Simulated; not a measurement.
**Run report: Ta5N6, single-point calculation (part 2 of 2)**

Continued. System: Ta5N6 (slab, 22 atoms in the cell). Method: DFT PBEsol, scalar-relativistic, plane waves, PAW, no spin polarisation; cutoff 420 eV, 9×9×1 k-mesh, Gaussian smearing of 0.1 eV. The structure derives from an entry of the Crystallography Open Database. It belongs to a series of runs on one base structure; here: (0 0 1) slab cut from the bulk.

Geometry of the input (Å; fractional positions):
```
5.2051  0.0000  0.0000
-2.6025  4.5077  0.0000
0.0000  0.0000  23.7108
Ta 0.0000  0.0000  0.3163
N  -0.0000  0.5000  0.3163
N  0.5000  0.0000  0.3163
N  0.5000  0.5000  0.3163
Ta 0.3333  0.6667  0.3775
Ta 0.6667  0.3333  0.3775
Ta 0.0000  0.0000  0.4388
N  -0.0000  0.5000  0.4388
N  0.5000  0.0000  0.4388
N  0.5000  0.5000  0.4388
Ta 0.3333  0.6667  0.5000
Ta 0.6667  0.3333  0.5000
Ta 0.0000  0.0000  0.5612
N  -0.0000  0.5000  0.5612
N  0.5000  0.0000  0.5612
N  0.5000  0.5000  0.5612
Ta 0.3333  0.6667  0.6225
Ta 0.6667  0.3333  0.6225
Ta 0.0000  0.0000  0.6837
N  -0.0000  0.5000  0.6837
N  0.5000  0.0000  0.6837
N  0.5000  0.5000  0.6837
```

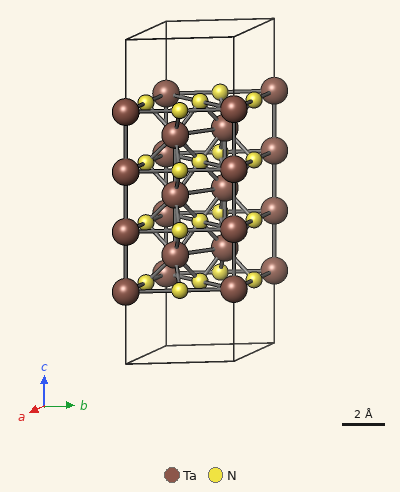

Fig. 1: The structure as given in the input (ball-and-stick view of the cell of the calculation, with the vacuum cut short, seen slightly off an axis). An atom can appear more than once, as a periodic image.

What the program printed, continued:
```
SCF iter   1: F=—  HF=-102612.356955 eV  |F-HF|=—  |Δ(HF+E_count)|=         —  Δρ=9.91e-3  dr2=1.07e0  ethr=1.77e-3  p=0.000 e·Å  D=7.90e-14 V/Å  ΔV_dip=-0.00 eV  dr2_dipole=3.60e-8  V_vac-E_F(+/−)=4.99/4.99 eV  ⟨swp⟩=9.0  Hψ=7207  notcnv=0  defer=1
efield: sawtooth ramp at fractional position 0.9800 (placed from the atoms, in the widest stretch of the axis that holds none; the zero of the levels goes with the place), width 0.0400; the density the first Hamiltonian is built on has a dipole p = 0.000 e·Å; the dipole correction subtracts the counter field D = 7.90e-14 V/Å, which shifts the + side's vacuum level by -0.00 eV against the − side's; the planar-averaged density in the ramp window peaks in size at 4.7e-5 e/Å³
preconditioner: auto → LDOS  [metal: Δε(μ)=0.013 eV  Ē_g=8.150 eV  σ=0.100 eV  W_gap=0.07  n_scr=94 (ndim 8)  ℏωp=16.5 eV  f_vac=0.502  D(μ)=16.72/eV (n_scr^D=106)  β→1.0]
SCF iter   2: F=—  HF=-102612.283310 eV  |F-HF|=—  |Δ(HF+E_count)|=   7.36e-2  Δρ=4.49e-3  dr2=1.31e-1  ethr=5.64e-4  p=-0.000 e·Å  D=-6.61e-6 V/Å  ΔV_dip=0.00 eV  dr2_dipole=5.31e-8  V_vac-E_F(+/−)=5.04/5.04 eV  ⟨swp⟩=2.0  Hψ=2296  notcnv=0  defer=145
SCF iter   3: F=—  HF=-102612.267616 eV  |F-HF|=—  |Δ(HF+E_count)|=   1.57e-2  Δρ=1.67e-3  dr2=4.43e-2  ethr=6.88e-5  p=-0.000 e·Å  D=-3.79e-6 V/Å  ΔV_dip=0.00 eV  dr2_dipole=3.69e-9  V_vac-E_F(+/−)=5.04/5.04 eV  ⟨swp⟩=2.2  Hψ=1903  notcnv=0  defer=145
SCF iter   4: F=—  HF=-102612.264849 eV  |F-HF|=—  |Δ(HF+E_count)|=   2.77e-3  Δρ=5.18e-4  dr2=5.18e-3  ethr=2.33e-5  p=-0.000 e·Å  D=-1.44e-6 V/Å  ΔV_dip=0.00 eV  dr2_dipole=2.66e-10  V_vac-E_F(+/−)=5.04/5.04 eV  ⟨swp⟩=2.0  Hψ=1748  notcnv=0  defer=145
SCF iter   5: F=—  HF=-102612.264519 eV  |F-HF|=—  |Δ(HF+E_count)|=   3.31e-4  Δρ=1.15e-4  dr2=1.51e-4  ethr=2.73e-6  p=-0.000 e·Å  D=-3.36e-7 V/Å  ΔV_dip=0.00 eV  dr2_dipole=7.26e-12  V_vac-E_F(+/−)=5.03/5.03 eV  ⟨swp⟩=2.0  Hψ=1659  notcnv=0  defer=145
SCF iter   6: F=—  HF=-102612.264547 eV  |F-HF|=—  |Δ(HF+E_count)|=   2.85e-5  Δρ=2.84e-5  dr2=7.33e-6  ethr=7.95e-8  p=-0.000 e·Å  D=-1.26e-7 V/Å  ΔV_dip=0.00 eV  dr2_dipole=1.26e-12  V_vac-E_F(+/−)=5.03/5.03 eV  ⟨swp⟩=2.8  Hψ=2133  notcnv=0  defer=145
SCF iter   7: F=—  HF=-102612.264907 eV  |F-HF|=—  |Δ(HF+E_count)|=   3.60e-4  Δρ=1.03e-5  dr2=1.26e-6  ethr=3.86e-9  p=-0.000 e·Å  D=-5.61e-8 V/Å  ΔV_dip=0.00 eV  dr2_dipole=2.06e-12  V_vac-E_F(+/−)=5.03/5.03 eV  ⟨swp⟩=2.6  Hψ=2251  notcnv=0  defer=89
SCF iter   8: F=-102612.264907 eV  HF=-102612.264907 eV  |F-HF|=1.77e-7  |Δ(HF+E_count)|=   3.08e-7  Δρ=3.29e-6  dr2=8.74e-8  ethr=5.26e-11  p=-0.000 e·Å  D=-7.79e-9 V/Å  ΔV_dip=0.00 eV  dr2_dipole=6.14e-13  V_vac-E_F(+/−)=5.03/5.03 eV  ⟨swp⟩=20.2  Hψ=14524  notcnv=0
SCF 1 converged in 8 iterations: F = -102612.264907 eV  dr2 = 8.74e-8
  greatest PAW one-centre occupation: 1.000 electrons in one spin orbital (limit 2), on the Ta atom at site 10 (counted from 0), in its partial waves of l = 0
WARN: The output density's exchange-correlation potential varies sharply where the density is thin. Do not read a vacuum level from v_tot or v_xc, or from such a field of the output density. On a cell that repeats whose density bears no net charge and no dipole along the vacuum's axis use v_es (v_loc + v_h of the components); under efield.dipole_correction with no amplitude use v_es + v_field, which holds any external_charges[].barrier, or the levels of the report's work_function block, which leave it out; under a non-zero efield.amplitude the vacuum is tilted and has no level; on a cell that repeats and bears such a dipole with no correction it is tilted too, and efield.dipole_correction with no amplitude gives each side of its ramp a level where efield: is served; in a cell that repeats whose density bears a net charge (total_charge, or a fill off its count) it is curved and has none; of a slab under crystal.periodic whose density bears no net charge use v_es, which has a level on each side, short of where the two are joined; of another it falls or rises all the way out and has none; of a slab beside external_charges read slab_vacuum_level instead, which it has where they leave it neutral. The grid or the basis barely resolves most such structure, and the values can differ between equally converged runs; as a rule a tighter scf.convergence.dr2_threshold does not remove it. Where the density itself ripples (under the LDA too) a higher basis.ecutwfc lessens it. The files hold the spikes' plane waves up to the density's cutoff. Files: v_tot_of_output_density and the like, and their columns of v_z.tsv (output.write_potential); v_xc_of_output_density and the like, and their columns of v_comp_z.tsv (output.write_potential_components). Measured: with its Gaussian average of σ = 0.25 Å subtracted twice, the exchange-correlation potential is over 0.1 eV at 928 of the grid points where the equally averaged density (valence and model cores) is under 1e-3 e/Å³, and 0.383 eV at the most among them, at an averaged density of 4.1e-8 e/Å³. The input density's (outcome.potential() and, of a run that writes arrays, v_tot and v_xc) is over 0.1 eV, so measured, at 1338 points of its own thin density, 0.392 eV at the most. See output.write_potential in the manual, Limitations
SCF converged after 8 iterations
Free energy (F): -102612.264907 eV
Harris-Foulkes:  -102612.264907 eV  (|F-HF|=1.77e-7)
Internal energy: -102612.173607 eV  (E = F + TS)
E sigma→0 (E₀):  -102612.219257 eV
Entropy (-TS):   -0.091300 eV (-4.150 meV/atom)
Fermi energy:    4.992521 eV
Dipole field:    D = -0.000001 V/Å  (p = -0.000002 e·Å, saw-weighted, corrected)
Work function:   Φ+ = 5.0263 eV   Φ− = 5.0262 eV
Levels:          The Fermi level and band energies are counted from a zero that moves with the ramp; work functions are not
--- Per-component energies (eV) ---
  E_band       = -3205.914257
  E_kinetic    = 5193.076233
  E_local      = -185659.407272  (includes V_loc(G=0)·N_el)
  E_nonlocal   = 720.228401
  E_hartree    = 90425.941345
  E_xc         = -2873.305850
  E_vxc        = -2935.713373  (∫ρ·V_xc dr)
  E_paw        = -84189.581058  (= ΣΔE_a)
  E_vpaw       = -1375.967157  (= ΣTr[D̂ρ^β])
  E_aug_tail   = 0.002994  (compensation charges beyond the density's cutoff)
  E_efield     = 0.000000  (sawtooth field / dipole correction)
  E_vefield    = 0.000000  (∫n·V_field dr)
  E_ewald      = 73768.397949
  E_core_change = 2.473651  (= ΣΔE_core)
  E_smearing   = -0.091300  (= −TS)
  E_closure    = 0.000000  (closes the sum)
  Σ components = -102612.264907   (vs F -102612.264907, Δ=0.00e0)
--- Forces (eV/Å), atoms counted from 1 ---
  atom   1  Ta    -0.00000000    -0.00000000     1.93513380
  atom   2  N      0.00000000     0.00000000     1.99652997
  atom   3  N     -0.00000000    -0.00000000     1.99652997
  atom   4  N      0.00000000     0.00000000     1.99652997
  atom   5  Ta     0.00000000    -0.00000000    -5.16952892
  atom   6  Ta    -0.00000000     0.00000000    -5.16952892
  atom   7  Ta    -0.00000000     0.00000000    -0.58357757
  atom   8  N      0.00000000    -0.00000000     0.68441195
  atom   9  N     -0.00000000     0.00000000     0.68441195
  atom  10  N      0.00000000     0.00000000     0.68441195
  atom  11  Ta     0.00000000    -0.00000000    -0.00000005
  atom  12  Ta    -0.00000000     0.00000000    -0.00000005
  atom  13  Ta     0.00000000     0.00000000     0.58357758
  atom  14  N      0.00000000    -0.00000000    -0.68441187
  atom  15  N      0.00000000    -0.00000000    -0.68441187
  atom  16  N      0.00000000     0.00000000    -0.68441187
  atom  17  Ta     0.00000000    -0.00000000     5.16952970
  atom  18  Ta    -0.00000000     0.00000000     5.16952970
  atom  19  Ta     0.00000000    -0.00000000    -1.93513379
  atom  20  N      0.00000000     0.00000000    -1.99653038
  atom  21  N      0.00000000    -0.00000000    -1.99653038
  atom  22  N      0.00000000     0.00000000    -1.99653038
  max |Σ_I F_I| component: 4.91e-7 eV/Å
--- Stress (GPa, compression-positive) ---
       -5.794065      -0.000000      -0.000000
        0.000000      -5.794065       0.000000
       -0.000000       0.000000      -3.817988
  P = ⅓ Tr σ = -5.1354 GPa (-51.354 kbar)
--- Band table (eV; the first three rows and the last of 12) ---
  k-point 0: bands = ["-64.2391", "-64.2391", "-63.8012", "-63.7541", "-63.7136", "-63.6951", "-63.0941", "-63.0936", "-63.0483", "-63.0478", "-30.7442", "-30.6940", "-30.6940", "-30.6107", "-30.6107", "-30.6102", "-30.6102", "-30.5500", "-30.5394", "-30.5337", "-30.4014", "-30.4014", "-30.2973", "-30.2973", "-30.1784", "-30.1784", "-29.9950", "-29.9950", "-29.9892", "-29.9892", "-29.9698", "-29.8240", "-29.7089", "-29.6460", "-29.6241", "-29.5404", "-29.5404", "-29.5389", "-29.5389", "-29.5281", "-12.5403", "-11.2874", "-10.6181", "-10.6181", "-10.0782", "-10.0782", "-9.1037", "-8.8950", "-7.6087", "-7.6087", "-7.6026", "-7.6026", "-4.1112", "-2.7569", "-2.4116", "-2.4116", "-2.0980", "-1.9295", "-1.9295", "-1.0561", "-1.0561", "-0.9218", "-0.8606", "-0.8606", "-0.0632", "0.0645", "0.0645", "0.1122", "0.1122", "0.8788", "1.2383", "1.3424", "1.3424", "2.0930", "2.0930", "2.6759", "2.6759", "2.7604", "2.7604", "2.7822", "2.8416", "2.9105", "2.9645", "2.9645", "3.2013", "3.3128", "3.6873", "3.6873", "3.9511", "4.5705", "4.5705", "5.1452", "5.1452", "5.1635", "5.1716", "5.1716", "5.3375", "5.3409", "5.4219", "5.4219", "5.5129", "5.6086", "5.6086", "6.2167", "6.2167", "6.3421", "6.3421", "6.6130", "6.7457", "6.7457", "6.7668", "7.0775", "7.7721", "7.9541", "7.9541", "8.2732", "8.2732"]
  k-point 1: bands = ["-64.2391", "-64.2391", "-63.7999", "-63.7554", "-63.7137", "-63.6951", "-63.0929", "-63.0924", "-63.0495", "-63.0490", "-30.7426", "-30.7039", "-30.6903", "-30.6112", "-30.6112", "-30.6111", "-30.6109", "-30.5506", "-30.5451", "-30.5342", "-30.3895", "-30.3877", "-30.2995", "-30.2949", "-30.2019", "-30.1820", "-29.9939", "-29.9889", "-29.9806", "-29.9768", "-29.9665", "-29.8173", "-29.7040", "-29.6510", "-29.6270", "-29.5512", "-29.5507", "-29.5381", "-29.5365", "-29.5324", "-12.4734", "-11.2473", "-10.6180", "-10.6129", "-10.1545", "-10.0702", "-9.0618", "-8.8729", "-7.6726", "-7.6678", "-7.6001", "-7.5941", "-3.9488", "-2.7546", "-2.4478", "-2.3521", "-2.1046", "-2.0470", "-1.8909", "-1.1160", "-1.0639", "-0.8968", "-0.8920", "-0.8346", "-0.0563", "-0.0480", "0.1007", "0.1197", "0.1523", "0.9071", "1.1842", "1.2700", "1.3765", "1.8358", "2.0493", "2.1460", "2.5427", "2.6557", "2.7232", "2.7557", "2.8390", "2.8907", "2.9334", "2.9816", "3.0346", "3.2819", "3.6513", "3.8516", "4.0884", "4.5989", "4.6786", "4.7153", "4.9864", "4.9869", "5.0594", "5.1418", "5.1807", "5.1939", "5.4777", "5.6791", "5.6919", "5.7073", "5.9954", "6.2821", "6.4204", "6.7732", "6.7830", "6.8911", "6.9165", "6.9559", "6.9895", "7.3695", "7.6368", "7.8892", "7.9740", "8.0162", "8.1698"]
  k-point 2: bands = ["-64.2391", "-64.2391", "-63.7962", "-63.7589", "-63.7139", "-63.6950", "-63.0895", "-63.0890", "-63.0530", "-63.0525", "-30.7369", "-30.7263", "-30.6743", "-30.6136", "-30.6126", "-30.6121", "-30.6118", "-30.5618", "-30.5521", "-30.5356", "-30.3611", "-30.3541", "-30.3049", "-30.2862", "-30.2628", "-30.1919", "-29.9913", "-29.9883", "-29.9695", "-29.9458", "-29.9357", "-29.8000", "-29.6910", "-29.6647", "-29.6347", "-29.5839", "-29.5768", "-29.5445", "-29.5324", "-29.5304", "-12.2831", "-11.1382", "-10.6250", "-10.5998", "-10.3695", "-10.0500", "-8.9423", "-8.8039", "-7.8423", "-7.8271", "-7.5779", "-7.5723", "-3.5395", "-2.7677", "-2.5608", "-2.4320", "-2.1806", "-1.8825", "-1.7764", "-1.2918", "-1.0740", "-0.9677", "-0.8323", "-0.8150", "-0.2379", "-0.2350", "0.2340", "0.2522", "0.2677", "0.9269", "0.9278", "1.0242", "1.2597", "1.4583", "1.5380", "1.7218", "2.1768", "2.3676", "2.4400", "2.7820", "2.8572", "2.9058", "2.9880", "3.0040", "3.0240", "3.3328", "3.4309", "3.9926", "4.1843", "4.1860", "4.2475", "4.6526", "4.6960", "4.7709", "4.9371", "5.0561", "5.1054", "5.5328", "5.6105", "5.9832", "6.1162", "6.3634", "6.3761", "6.5690", "6.8697", "6.9315", "6.9316", "7.0971", "7.1893", "7.6330", "7.7324", "7.8274", "7.8590", "7.8819", "7.8978", "8.0409", "8.1745"]
  k-point 11: bands = ["-64.2390", "-64.2390", "-63.7771", "-63.7771", "-63.7147", "-63.6950", "-63.0713", "-63.0713", "-63.0708", "-63.0708", "-30.7452", "-30.6670", "-30.6670", "-30.6157", "-30.6157", "-30.6133", "-30.6133", "-30.5573", "-30.5420", "-30.5311", "-30.5311", "-30.2834", "-30.2834", "-30.2777", "-30.2777", "-30.2033", "-30.0459", "-30.0350", "-29.9325", "-29.7616", "-29.7616", "-29.7599", "-29.7599", "-29.7293", "-29.7293", "-29.6411", "-29.6048", "-29.6048", "-29.5061", "-29.5035", "-11.3161", "-11.3161", "-10.7011", "-10.7011", "-10.6884", "-10.0984", "-8.3611", "-8.3611", "-8.3546", "-8.3546", "-7.6462", "-7.6409", "-3.1025", "-2.3815", "-2.3815", "-2.3075", "-1.9804", "-1.9804", "-1.5788", "-1.5788", "-1.3933", "-0.7331", "-0.6218", "-0.6218", "-0.5878", "-0.5155", "-0.5155", "0.2972", "0.4577", "0.5098", "0.5098", "0.8046", "0.8046", "0.8192", "0.8253", "0.8253", "1.8873", "1.8873", "2.2605", "2.2811", "2.2811", "2.9407", "2.9407", "3.0418", "3.1486", "3.5330", "3.5330", "3.5829", "3.8010", "3.9369", "3.9816", "3.9816", "4.2949", "4.9139", "4.9139", "5.1590", "5.1590", "6.4103", "6.4103", "6.6414", "6.6691", "6.9180", "6.9180", "7.4384", "7.5102", "7.5102", "7.8054", "7.8196", "7.8196", "7.8569", "7.9697", "7.9697", "8.1174", "8.1174", "8.3606", "8.4015", "8.4015"]
```

Key numbers:

- outcome: converged
- electrons treated: 190
- free energy: −102612.2649 eV
- work function, top face: 5.03 eV
- work function, bottom face: 5.03 eV
- Fermi energy: 4.993 eV
- gap on the k-point mesh: none (metallic)
- work function (upper face): 5.03 eV
- largest force (length of the vector): 5.170 eV/Å
- hardware: 2 threads of Intel Xeon (Granite Rapids), 32 GiB of memory available, shared host
- wall time: 32 s (CPU time 63 s)
- peak memory: 1.3 GiB

Notes:

The program warns: the exchange-correlation potential is rough where the density is thin. Spin–orbit coupling is left out, which matters for Ta.
